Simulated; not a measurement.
## What a change does: single-point calculation on Ti

System: Ti (2 atoms in the cell).
Method of the first run: DFT, r2SCAN, plane waves, PAW, no spin polarisation.

The structure derives from an entry of the Crystallography Open Database. Text and figures count atoms from 1; the logs count them from 0 in places.

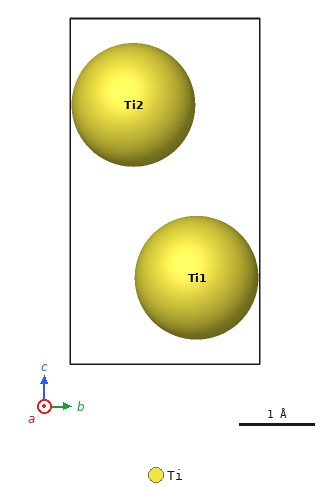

Fig. 1: The structure (spheres-only view of the cell of the calculation, along the a axis; atoms are numbered from 1 in the order of the input). An atom can appear more than once, as a periodic image.

### The input, the first run
```yaml
crystal:
  lattice:
    - [2.93518629, 0.0, 0.0]
    - [-1.467593145, 2.541945892, 0.0]
    - [0.0, 0.0, 4.6380486574]
  atoms:
    - { symbol: Ti, position: [0.3333333333, 0.6666666667, 0.25] }
    - { symbol: Ti, position: [0.6666666667, 0.3333333333, 0.75] }
basis:
  ecutwfc: 500
kpoints:
  mp_grid: { grid: [18, 18, 10] }
hamiltonian:
  xc: r2scan
scf:
  occupations: { method: gaussian, width: 0.1 }
  mixing: { algorithm: msr1, beta: 0.1, ndim: 4 }
output:
  forces: true
  eigenvalues: true
  stress: true
```

Command:
```bash
dft run input.yaml --threads 1 --pin off --max-ram 2560MiB --backend cpu --events-out ev --progress --plain --runs-dir out
```

Hardware: 1 thread of Arm Neoverse V2, 24 GiB of memory available, shared host.

### Output, shortened to warnings, some set-up lines, iterations and results (the first run)
```
Basis set: ecut = 500 eV, 881 PW (Γ), exchange–correlation on 96×96×144 points (64 copies of the dense FFT grid, shifted against one another)
Symmetry: 24 space group operations
k-points: 222 of 3240
Initial density: superposition of atomic densities (neutral atoms: chi_scale 0, normalization atom), corrected by the library's trained network
[...]
SCF iter   1: F=—  HF=-5008.699297 eV  |F-HF|=—  |Δ(HF+E_count)|=         —  Δρ=1.67e-2  dr2=8.58e-2  dr2_τ=1.58e-2  ethr=1.77e-3  ⟨swp⟩=3.5  Hψ=14804  notcnv=0
SCF iter   2: F=—  HF=-5008.760565 eV  |F-HF|=—  |Δ(HF+E_count)|=   6.13e-2  Δρ=1.45e-2  dr2=6.55e-2  dr2_τ=1.07e-3  ethr=3.58e-4  ⟨swp⟩=2.3  Hψ=7028  notcnv=0  defer=9
SCF iter   3: F=—  HF=-5008.740988 eV  |F-HF|=—  |Δ(HF+E_count)|=   1.96e-2  Δρ=1.95e-3  dr2=8.64e-4  dr2_τ=9.31e-4  ethr=2.73e-4  ⟨swp⟩=3.0  Hψ=7022  notcnv=0  defer=9
SCF iter   4: F=—  HF=-5008.743791 eV  |F-HF|=—  |Δ(HF+E_count)|=   2.80e-3  Δρ=1.23e-3  dr2=3.75e-4  dr2_τ=1.32e-5  ethr=3.60e-6  ⟨swp⟩=2.0  Hψ=6214  notcnv=0  defer=9
SCF iter   5: F=—  HF=-5008.744030 eV  |F-HF|=—  |Δ(HF+E_count)|=   2.39e-4  Δρ=4.70e-4  dr2=6.89e-5  dr2_τ=3.46e-6  ethr=1.56e-6  ⟨swp⟩=2.0  Hψ=5766  notcnv=0  defer=9
SCF iter   6: F=—  HF=-5008.744023 eV  |F-HF|=—  |Δ(HF+E_count)|=   6.89e-6  Δρ=1.57e-4  dr2=7.26e-6  dr2_τ=1.60e-7  ethr=2.87e-7  ⟨swp⟩=2.9  Hψ=6198  notcnv=0  defer=9
SCF iter   7: F=—  HF=-5008.744024 eV  |F-HF|=—  |Δ(HF+E_count)|=   1.41e-6  Δρ=4.91e-5  dr2=6.39e-7  dr2_τ=1.80e-8  ethr=3.02e-8  ⟨swp⟩=2.0  Hψ=4465  notcnv=0  defer=9
SCF iter   8: F=-5008.744025 eV  HF=-5008.744025 eV  |F-HF|=4.97e-9  |Δ(HF+E_count)|=   3.54e-7  Δρ=8.57e-6  dr2=1.26e-8  dr2_τ=1.45e-9  ethr=4.17e-10  ⟨swp⟩=5.1  Hψ=14776  …
SCF 1 converged in 8 iterations: F = -5008.744025 eV  dr2 = 1.26e-8
SCF converged after 8 iterations
Free energy (F): -5008.744025 eV
Harris-Foulkes:  -5008.744025 eV  (|F-HF|=4.97e-9)
Internal energy: -5008.735718 eV  (E = F + TS)
E sigma→0 (E₀):  -5008.739872 eV
Entropy (-TS):   -0.008306 eV (-4.153 meV/atom)
Fermi energy:    13.484016 eV
--- Per-component energies (eV) ---
  E_band       = -339.986290
  E_kinetic    = 544.859938
  E_local      = -1614.776902  (includes V_loc(G=0)·N_el)
  E_nonlocal   = 14.478277
  E_hartree    = 661.352439
  E_xc         = -185.721625
  E_vxc        = -265.445668  (∫ρ·V_xc dr)
  E_paw        = -2113.349596  (= ΣΔE_a)
  E_vpaw       = -360.057374  (= ΣTr[D̂ρ^β])
  E_aug_tail   = 0.000171  (compensation charges beyond the density's cutoff)
  E_vtau       = 18.246629  (kinetic-family band-sum trace: ∫τ·v_τ [+ j·A + Jᵃ·Aᵃ] dr)
  E_ewald      = -2315.071505
  E_core_change = -0.506914  (= ΣΔE_core)
  E_smearing   = -0.008306  (= −TS)
  E_closure    = -0.000000  (closes the sum)
  Σ components = -5008.744025   (vs F -5008.744025, Δ=0.00e0)
--- Forces (eV/Å), atoms counted from 1 ---
  atom   1  Ti    -0.00000000    -0.00000000     0.00000000
  atom   2  Ti     0.00000000     0.00000000     0.00000000
  max |Σ_I F_I| component: 1.85e-17 eV/Å
--- Stress (GPa, compression-positive) ---
        0.027858       0.000000       0.000000
       -0.000000       0.027858       0.000000
        0.000000       0.000000      -0.045757
  P = ⅓ Tr σ = 0.0033 GPa (0.033 kbar)
```

For the second run the input was changed thus:
```diff
-    - [2.93518629, 0.0, 0.0]
-    - [-1.467593145, 2.541945892, 0.0]
-    - [0.0, 0.0, 4.6380486574]
+    - [2.9927535775, 0.0, 0.0]
+    - [-1.4963767888, 2.5918006254, 0.0]
+    - [0.0, 0.0, 4.7290138821]
+  dispersion: d4
-  mixing: { algorithm: msr1, beta: 0.1, ndim: 4 }
```

Predict how the results change.

The total energies belong to different models, so their difference says nothing on which is more stable or more accurate. The pressure goes from 0.00 to −6.69 GPa. The volume per atom goes from 17.30 to 18.34 Å³. The SCF takes 6 iterations against 8. The plane waves at Γ go from 881 to 965.

### Output, shortened to warnings, some set-up lines, iterations and results (the second run)
```
Basis set: ecut = 500 eV, 965 PW (Γ), exchange–correlation on 96×96×144 points (64 copies of the dense FFT grid, shifted against one another)
Symmetry: 24 space group operations
k-points: 222 of 3240
Initial density: superposition of atomic densities (neutral atoms: chi_scale 0, normalization atom), corrected by the library's trained network
[...]
SCF iter   1: F=—  HF=-5008.803326 eV  |F-HF|=—  |Δ(HF+E_count)|=         —  Δρ=1.73e-2  dr2=1.01e-1  dr2_τ=1.35e-2  ethr=1.77e-3  ⟨swp⟩=3.4  Hψ=14697  notcnv=0
SCF iter   2: F=—  HF=-5008.829693 eV  |F-HF|=—  |Δ(HF+E_count)|=   2.64e-2  Δρ=5.74e-3  dr2=1.09e-2  dr2_τ=9.44e-4  ethr=4.22e-4  ⟨swp⟩=3.0  Hψ=8494  notcnv=0  defer=8
SCF iter   3: F=—  HF=-5008.829774 eV  |F-HF|=—  |Δ(HF+E_count)|=   8.08e-5  Δρ=1.60e-3  dr2=4.12e-4  dr2_τ=1.07e-4  ethr=4.56e-5  ⟨swp⟩=2.5  Hψ=5995  notcnv=0  defer=8
SCF iter   4: F=—  HF=-5008.830407 eV  |F-HF|=—  |Δ(HF+E_count)|=   6.33e-4  Δρ=3.57e-4  dr2=1.90e-5  dr2_τ=2.64e-6  ethr=1.72e-6  ⟨swp⟩=2.0  Hψ=5785  notcnv=0  defer=8
SCF iter   5: F=—  HF=-5008.830438 eV  |F-HF|=—  |Δ(HF+E_count)|=   3.03e-5  Δρ=3.14e-5  dr2=2.64e-7  dr2_τ=2.22e-8  ethr=7.91e-8  ⟨swp⟩=2.3  Hψ=5963  notcnv=0  defer=8
SCF iter   6: F=-5008.830438 eV  HF=-5008.830438 eV  |F-HF|=3.65e-10  |Δ(HF+E_count)|=   1.63e-8  Δρ=5.60e-6  dr2=5.78e-9  dr2_τ=5.45e-10  ethr=4.17e-10  ⟨swp⟩=5.1  Hψ=14454  …
SCF 1 converged in 6 iterations: F = -5008.830438 eV  dr2 = 5.78e-9
SCF converged after 6 iterations
Free energy (F): -5008.830438 eV
Harris-Foulkes:  -5008.830438 eV  (|F-HF|=3.65e-10)
Internal energy: -5008.821559 eV  (E = F + TS)
E sigma→0 (E₀):  -5008.825998 eV
Entropy (-TS):   -0.008879 eV (-4.439 meV/atom)
Fermi energy:    12.579475 eV
--- Per-component energies (eV) ---
  E_band       = -363.152768
  E_kinetic    = 541.731622
  E_local      = -1678.006265  (includes V_loc(G=0)·N_el)
  E_nonlocal   = 14.265079
  E_hartree    = 681.936697
  E_xc         = -184.720191
  E_vxc        = -263.955352  (∫ρ·V_xc dr)
  E_paw        = -2112.853875  (= ΣΔE_a)
  E_vpaw       = -359.228625  (= ΣTr[D̂ρ^β])
  E_aug_tail   = 0.000186  (compensation charges beyond the density's cutoff)
  E_vtau       = 18.164442  (kinetic-family band-sum trace: ∫τ·v_τ [+ j·A + Jᵃ·Aᵃ] dr)
  E_ewald      = -2270.539811
  E_disp       = -0.128088  (pairwise vdW)
  E_core_change = -0.506914  (= ΣΔE_core)
  E_smearing   = -0.008879  (= −TS)
  E_closure    = -0.000000  (closes the sum)
  Σ components = -5008.830438   (vs F -5008.830438, Δ=0.00e0)
--- Forces (eV/Å), atoms counted from 1 ---
  atom   1  Ti    -0.00000000    -0.00000000     0.00000000
  atom   2  Ti     0.00000000     0.00000000    -0.00000000
  max |Σ_I F_I| component: 7.40e-17 eV/Å
--- Stress (GPa, compression-positive) ---
       -6.704795      -0.000000      -0.000000
       -0.000000      -6.704795      -0.000000
       -0.000000      -0.000000      -6.649651
  P = ⅓ Tr σ = -6.6864 GPa (-66.864 kbar)
```

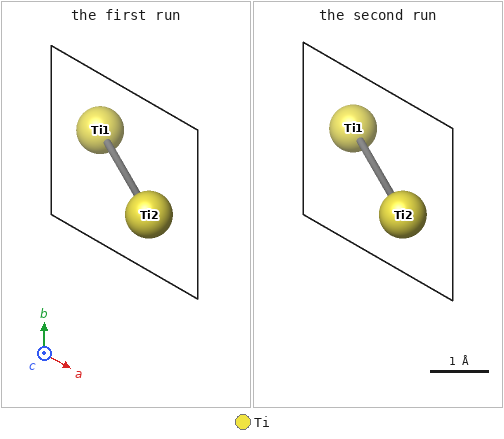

Fig. 2: The two input geometries at one scale (ball-and-stick view of the cell of the calculation, along the c axis). No atom moves by more than 0.005 Å relative to the cell. Cell: a = b 2.935 → 2.993 Å (+2.0 %), c 4.638 → 4.729 Å (+2.0 %). Volume +6.0 %. Among the contacts that change: Ti1–Ti1 2.935 → 2.993 Å, Ti1–Ti2 2.872 → 2.929 Å.

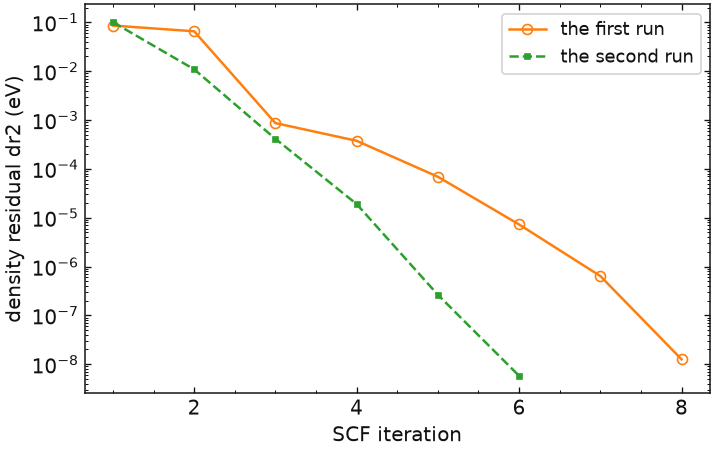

Fig. 3: Convergence of the two runs: density residual dr2 against the SCF iteration. The first run takes 8 iterations in all, and the second run takes 6.

### The two runs side by side

| quantity | the first run | the second run |
| --- | --- | --- |
| outcome | converged | converged |
| free energy per atom (eV) | −2504.3720 | −2504.4152 |
| energy per atom, smearing taken to zero (eV) | −2504.3699 | −2504.4130 |
| gap on the mesh (eV) | 0.00 | 0.00 |
| pressure (GPa) | 0.00 | −6.69 |
| volume per atom (Å³) | 17.30 | 18.34 |
| largest force (eV/Å) | 0.000 | 0.000 |
| SCF iterations | 8 | 6 |
| irreducible k-points | 222 | 222 |
| plane waves at Γ | 881 | 965 |
| wall time (shared host) | 13 s | 11 s |

For the second run: The cell is under a tension of 6.7 GPa at this level, so it is not at its volume of zero pressure.
